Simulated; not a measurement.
# Calculations on ZnF2

**1. Relaxation**

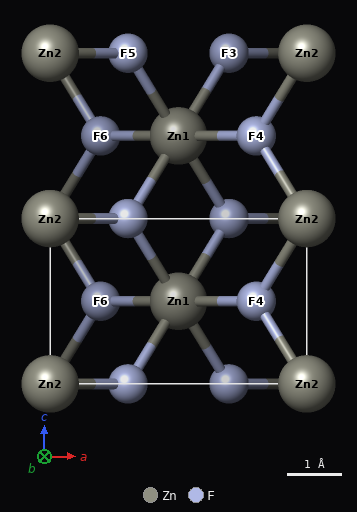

This is the input geometry for a relaxation of solid ZnF₂ (set up in P4_2/mnm). A ball-and-stick model of the cell of the calculation, repeated 1 × 1 × 2 with one cell outlined, seen along the b axis.

Case: biaxial strain in the a-b plane of +2.0 %; c and atoms relaxed.

All numbers below come from DFT r2SCAN, scalar-relativistic, plane waves, PAW.

The input:
```yaml
crystal:
  lattice:
    - [4.7965565227, 0.0, 0.0]
    - [0.0, 4.7965565227, 0.0]
    - [0.0, 0.0, 3.0898220766]
  atoms:
    - { symbol: Zn, position: [0.5, 0.5, 0.5] }
    - { symbol: Zn, position: [0.0, 0.0, 0.0] }
    - { symbol: F, position: [0.6967735411, 0.6967735411, 0.0] }
    - { symbol: F, position: [0.8032264589, 0.1967735411, 0.5] }
    - { symbol: F, position: [0.3032264589, 0.3032264589, 0.0] }
    - { symbol: F, position: [0.1967735411, 0.8032264589, 0.5] }
basis:
  ecutwfc: 500
kpoints:
  mp_grid: { grid: [6, 6, 8] }
hamiltonian:
  xc: r2scan
scf:
  occupations: { method: gaussian, width: 0.02 }
output:
  forces: true
  stress: true
  eigenvalues: true
  write_density: true
  write_potential: true
  elf: true
  volumetric_format: npy
relax:
  adjacent_minimum: "off"
  f_tol: 0.008
  max_steps: 40
  cell: { stress_tol: 0.015, fix: [a, b, gamma] }
```

Run as
```bash
dft run input.yaml --threads 1 --pin off --max-ram 2560MiB --backend cpu --events-out ev --progress --plain --runs-dir out
```

**Predict the outcome.**

No atom moves by more than 0.005 Å relative to the cell. Cell: a = b unchanged at 4.797 Å, c 3.090 → 3.072 Å (−0.6 %). Volume −0.6 %. Some distances before and after: Zn1–F3 2.042 → 2.033 Å. The space group stays P4_2/mnm (No. 136). Over 4 accepted moves (5 points after the start) the energy falls by 1.8 meV per cell of the calculation. The largest force component goes from 0.023 to under 0.0001 eV/Å. Pressure: −2.63 GPa at the start and −1.82 GPa at the end. The SCF was repeated once at an unchanged geometry on a basis and grid sized afresh for the cell, which shifted the energy by 0.4 meV per cell of the calculation at most. The run took 2.9 min on 1 thread of Arm Neoverse N1, with other jobs on the host, peak memory 0.55 GiB.

Step by step:

```csv
step,"E − E(0), meV/atom","largest force component, eV/Å","pressure, GPa","volume, Å³/atom",note
0,0.00,0.0229,-2.63,11.848,
1,-0.22,0.0221,-2.28,11.814,
2,-0.37,0.0087,-1.85,11.777,
3,-0.37,0.0023,-1.81,11.777,
4,-0.37,0.0000,-1.82,11.779,
5,-0.30,0.0000,-1.82,11.779,"same geometry, new basis"
```

**2. Relaxation**

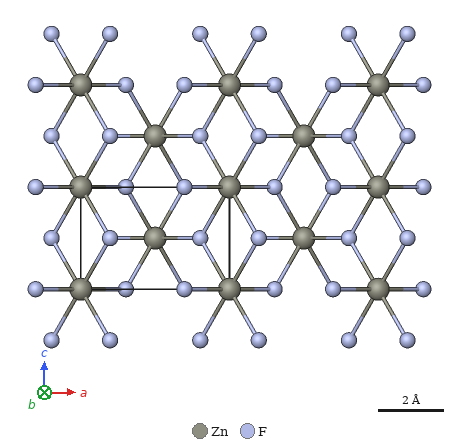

Starting structure of solid ZnF2 (set up in P4_2/mnm). The picture is a ball-and-stick view of the cell of the calculation, repeated 2 × 1 × 2 with one cell outlined, seen along the b axis.

Case: biaxial strain in the a-b plane of -2.0 %; c and atoms relaxed.

All numbers below come from DFT r2SCAN, scalar-relativistic, plane waves, PAW.

Input
```yaml
crystal:
  lattice:
    - [4.6084562669, 0.0, 0.0]
    - [0.0, 4.6084562669, 0.0]
    - [0.0, 0.0, 3.1648784833]
  atoms:
    - { symbol: Zn, position: [0.5, 0.5, 0.5] }
    - { symbol: Zn, position: [0.0, 0.0, 0.0] }
    - { symbol: F, position: [0.696672932, 0.696672932, 0.0] }
    - { symbol: F, position: [0.803327068, 0.196672932, 0.5] }
    - { symbol: F, position: [0.303327068, 0.303327068, 0.0] }
    - { symbol: F, position: [0.196672932, 0.803327068, 0.5] }
basis:
  ecutwfc: 500
kpoints:
  mp_grid: { grid: [6, 6, 8] }
hamiltonian:
  xc: r2scan
scf:
  occupations: { method: gaussian, width: 0.02 }
output:
  forces: true
  stress: true
  eigenvalues: true
relax:
  adjacent_minimum: "off"
  f_tol: 0.008
  max_steps: 40
  cell: { stress_tol: 0.015, fix: [a, b, gamma] }
```

Launched with:
```bash
dft run input.yaml --threads 1 --pin off --max-ram 2560MiB --backend cpu --events-out ev --progress --plain --runs-dir out
```

**Where does the relaxation end?**

Over 3 accepted moves (4 points after the start) the energy falls by 2.9 meV per cell of the calculation. Largest force component: 0.0012 eV/Å at the start, 0.00067 eV/Å at the end. The pressure goes from 3.24 to 2.05 GPa. At 1 point the geometry stayed and the basis and grid were re-selected for the new cell (energy shift of 0.6 meV per cell of the calculation at most each time). No atom moves by more than 0.005 Å relative to the cell. Cell: a = b unchanged at 4.608 Å, c 3.165 → 3.191 Å (+0.8 %). Volume +0.8 %. Among the contacts that change: Zn1–F3 2.036 → 2.046 Å. The space group stays P4_2/mnm (No. 136).

History of the run:

```tsv
step	E − E(0), meV/atom	largest force component, eV/Å	pressure, GPa	volume, Å³/atom	note
0	0.00	0.0012	3.24	11.203	
1	-0.29	0.0102	2.71	11.244	
2	-0.39	0.0075	2.09	11.291	
3	-0.39	0.0007	2.05	11.294	
4	-0.49	0.0007	2.05	11.294	same geometry, new basis
```

**3. Series**

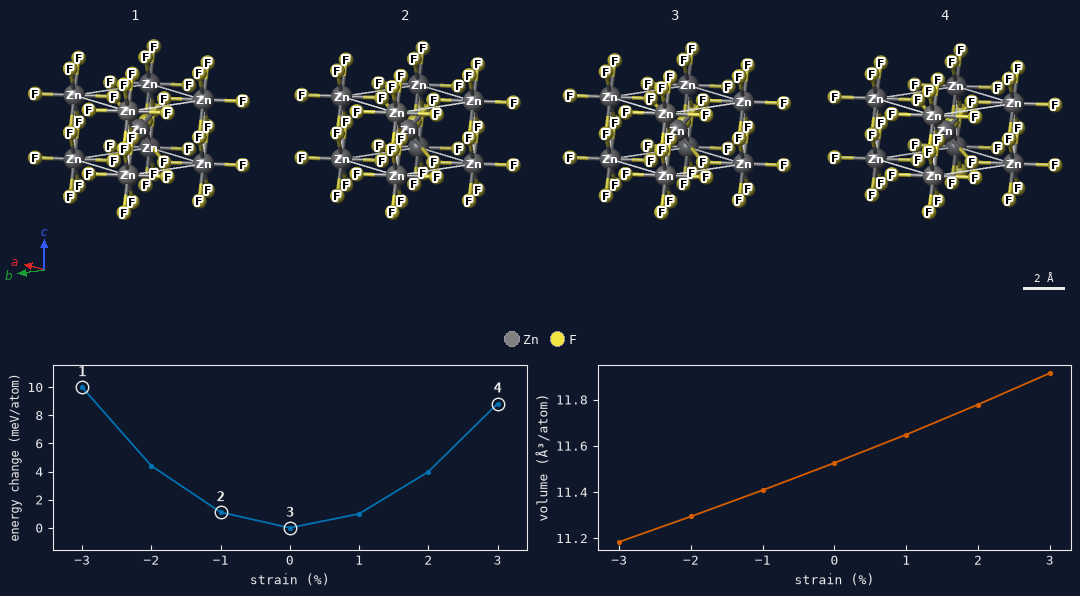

Members of a series of calculations on a crystal of ZnF$_{2}$ (set up in P4_2/mnm), marked on the first curve. The picture is a ball-and-stick view of the cell of the calculation, seen from a free direction.

All numbers below come from DFT r2SCAN, scalar-relativistic, plane waves, PAW. Set-up: plane-wave cutoff 500 eV; k-point mesh 6 × 6 × 8; occupations gaussian; smearing width 0.02 eV; no spin polarisation.

### Which kind of strain is it, and how does the structure respond?

Biaxial strain in the a–b plane, c and atoms relaxed. 1 (strain −3.0 %): energy change 10.0 meV/atom, volume 11.18 Å³ per atom. 2 (strain −1.0 %): energy change 1.1 meV/atom, volume 11.41 Å³ per atom. 3 (strain 0.0 %): energy change 0.0 meV/atom, volume 11.53 Å³ per atom. 4 (strain 3.0 %): energy change 8.8 meV/atom, volume 11.91 Å³ per atom. The rest compares 1 with 4. Cell: a = b 4.561 → 4.844 Å (+6.2 %), c 3.225 → 3.047 Å (−5.5 %). Volume +6.5 %. Some distances before and after: F–Zn 1.961 → 2.083 Å, F–Zn 2.049 → 2.030 Å.
